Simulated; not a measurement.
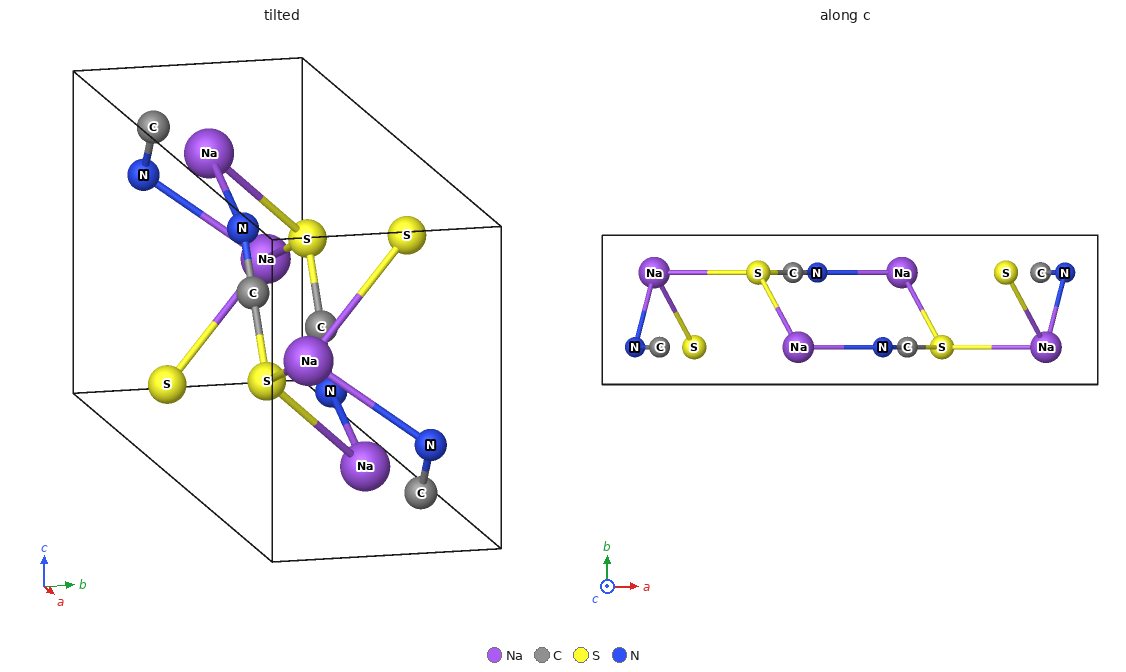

Ball-and-stick drawing of the structure, looking slightly off an axis and along the c axis. One conventional unit cell is framed, with atoms on its boundary repeated.

NaCSN, space group Pnma (No. 62), a = 13.344 Å, b = 4.019 Å, c = 5.611 Å, α = 90.00°, β = 90.00°, γ = 90.00°. The structure comes from a structure listed in the Materials Project. Earlier steps of the study may have refined or changed the cell and positions. It went into a calculation with the program.

This one geometry was computed with an electronic-structure code (DFT, plane waves, PAW) at four levels of theory: r2SCAN, PBE0, PBE and HSE06. It was relaxed beforehand with r2SCAN.

### Which level gives the highest pressure at this volume, and what does that say about its equilibrium volume?

Highest: PBE (2.0 GPa), which points to the largest equilibrium volume. Lowest, with the smallest volume: r2SCAN (0.0 GPa), PBE0 (0.0 GPa) and HSE06 (0.1 GPa). Levels within 0.5 GPa of each other can't be told apart.

### How does the band gap change with the level of theory?

PBE: a gap of 4.15 eV, indirect; r2SCAN: a gap of 4.58 eV, indirect; HSE06: a gap of 5.34 eV, indirect; PBE0: a gap of 6.09 eV, indirect.

### Collect the results in a table.

| level | cutoff (eV) | k-mesh of the run's cell | gap (eV) | pressure (GPa) |
| --- | --- | --- | --- | --- |
| r2SCAN | 500 | 2×6×4 | 4.58 | 0.0 |
| PBE0 | 420 | 2×4×4 | 6.09 | 0.0 |
| PBE | 420 | 2×6×4 | 4.15 | 2.0 |
| HSE06 | 420 | 2×4×4 | 5.34 | 0.1 |

Gaps are taken on the k-mesh, the band path or extra points of each run.

Wall times with 16 atoms in the input: r2SCAN single point, 21 s; PBE band structure, 48 s; HSE06 single point, 2.9 min; PBE0 single point, 3.1 min. They ran on one NVIDIA H100 GPU, with 2 threads of AMD EPYC 7R13 (Zen 3). Each time covers all that its run computed. The hosts were shared with other jobs. The program was a development build.
